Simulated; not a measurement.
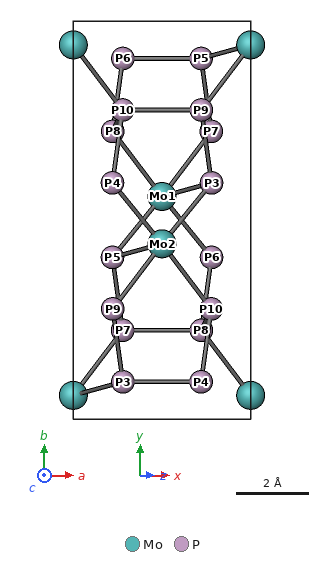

A scan of a crystal of MoP$_{4}$ (C2/c): the cell is strained in shear in the xy plane, with the atoms kept at their fractional coordinates. x, y and z are the Cartesian axes of the input. The picture shows the reference cell. A ball-and-stick model of the conventional cell (2 times the calculation's cell), seen along the c axis. Lengths and directions refer to the drawn axes.

Computed with DFT r2SCAN, scalar-relativistic, plane waves, PAW. (plane-wave cutoff 500 eV; k-point mesh 10 × 10 × 8; occupations gaussian; smearing width 0.15 eV; no spin polarisation). Energies (free energies at the smearing named) are counted from the relaxed crystal.

Input file:
```yaml
crystal:
  lattice:
    - [2.6621599463, -5.5833302703, -0.0061472272]
    - [2.6621599463, 5.5833302703, -0.0061472272]
    - [-2.0685014704, 0.0, 5.4836371914]
  atoms:
    - { symbol: Mo, position: [0.9404888526, 0.0595111474, 0.25] }
    - { symbol: Mo, position: [0.0595111474, 0.9404888526, 0.75] }
    - { symbol: P, position: [0.1856282001, 0.3728955204, 0.6836073453] }
    - { symbol: P, position: [0.6271044796, 0.8143717999, 0.8163926547] }
    - { symbol: P, position: [0.8143717999, 0.6271044796, 0.3163926547] }
    - { symbol: P, position: [0.3728955204, 0.1856282001, 0.1836073453] }
    - { symbol: P, position: [0.0548815892, 0.5010161609, 0.1889947859] }
    - { symbol: P, position: [0.4989838391, 0.9451184108, 0.3110052141] }
    - { symbol: P, position: [0.9451184108, 0.4989838391, 0.8110052141] }
    - { symbol: P, position: [0.5010161609, 0.0548815892, 0.6889947859] }
basis:
  ecutwfc: 500
kpoints:
  mp_grid: { grid: [10, 10, 8] }
hamiltonian:
  xc: r2scan
scf:
  occupations: { method: gaussian, width: 0.15 }
output:
  forces: true
  stress: true
  eigenvalues: true
  write_density: true
  write_potential: true
  elf: true
  volumetric_format: npy
```

Launched with:
```bash
dft run input.yaml --threads 2 --pin off --max-ram 5120MiB --backend cpu --events-out ev --progress --plain --runs-dir out
```

What energies does the calculation give (the strain: −0.040, −0.030, −0.020, −0.010, 0.000, 0.005, 0.010, 0.015, 0.020, 0.025, 0.030, 0.035, 0.040)?

```csv
engineering shear strain,E − E(ref) (meV/atom)
−0.040,14.9
−0.030,8.4
−0.020,3.7
−0.010,0.9
0.000,0.0
0.005,0.2
0.010,0.9
0.015,2.1
0.020,3.7
0.025,5.8
0.030,8.4
0.035,11.4
0.040,14.9
```

Points that are alike by symmetry were computed once.

Of the computed points the lowest is at the strain 0.00, 0.0 meV/atom. The end points stand at 14.9 meV/atom (−0.04) and 14.9 meV/atom (0.04). The curvature at zero strain, (1/V) d²E/dε², is about 180 GPa; it is C₆₆ with clamped ions. The distortion takes the space group from C2/c to P-1. At the strain −0.04 the cell of the drawing goes a 5.324 → 5.325 Å, b 11.167 → 11.169 Å, α 90.0° → 89.2°, γ 90.0° → 92.3°.

As a plot (hollow markers are points alike by symmetry):

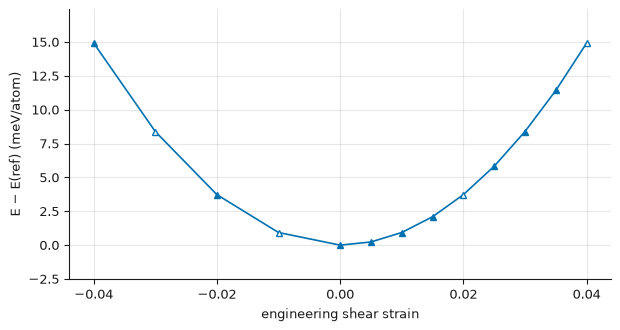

Run times: 9 of the runs behind this (r2SCAN single point; inputs of 10 atoms) took 77 s to 2.9 min of wall time each (median 1.8 min), on 2 threads of virtual AMD Turin (Zen 5). The hosts were shared, so the times are rough. The program was a development build.
